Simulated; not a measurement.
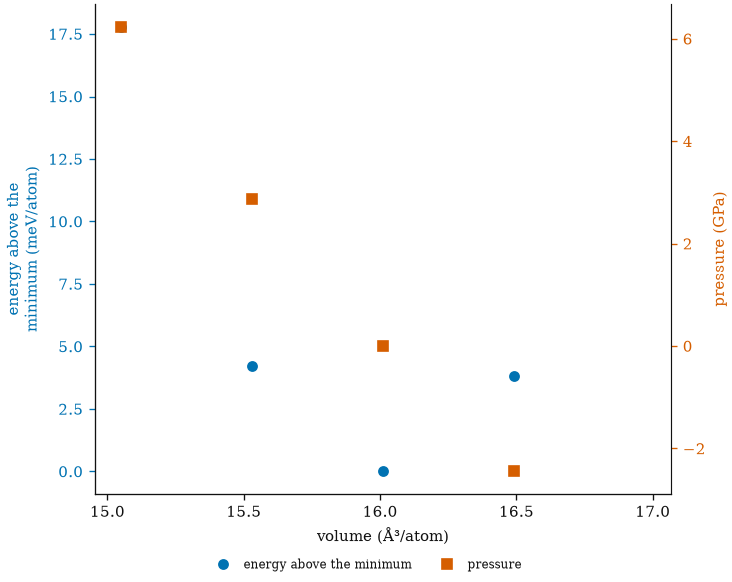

The plot gives the computed energy above the minimum and pressure against volume for Al, space group P6_3/mmc (No. 194).

Cell as given: a = 2.808 Å, b = 2.808 Å, c = 4.689 Å, α = 90.00°, β = 90.00°, γ = 120.00°; 2 atoms.

Computed with an electronic-structure code: third-order Birch-Murnaghan fit to density functional energies at scaled volumes of the given relaxed cell, shape and atoms relaxed at each volume (as far as symmetry leaves them free); energies count from the fitted minimum; plane waves with PAW datasets, Γ-centred k mesh. Level: r2SCAN, no spin polarisation.

```tsv
setting	value
wave cutoff	500 eV
k mesh	18×18×10
occupations	Gaussian
smearing width	0.1 eV
```

The point at volume 16.971 Å³/atom is left out of the plot. What does the calculation give there?

```csv
volume (Å³/atom),energy above the minimum (meV/atom),pressure (GPa)
16.971,14.4,-4.54
```

Timing: 5 of the runs behind this (inputs of 2 atoms) needed 29 to 47 s of wall time each (median 31 s), on one thread of AMD EPYC 7R43 (Zen 3). The hosts were shared, so the times are rough. The program was a development build.
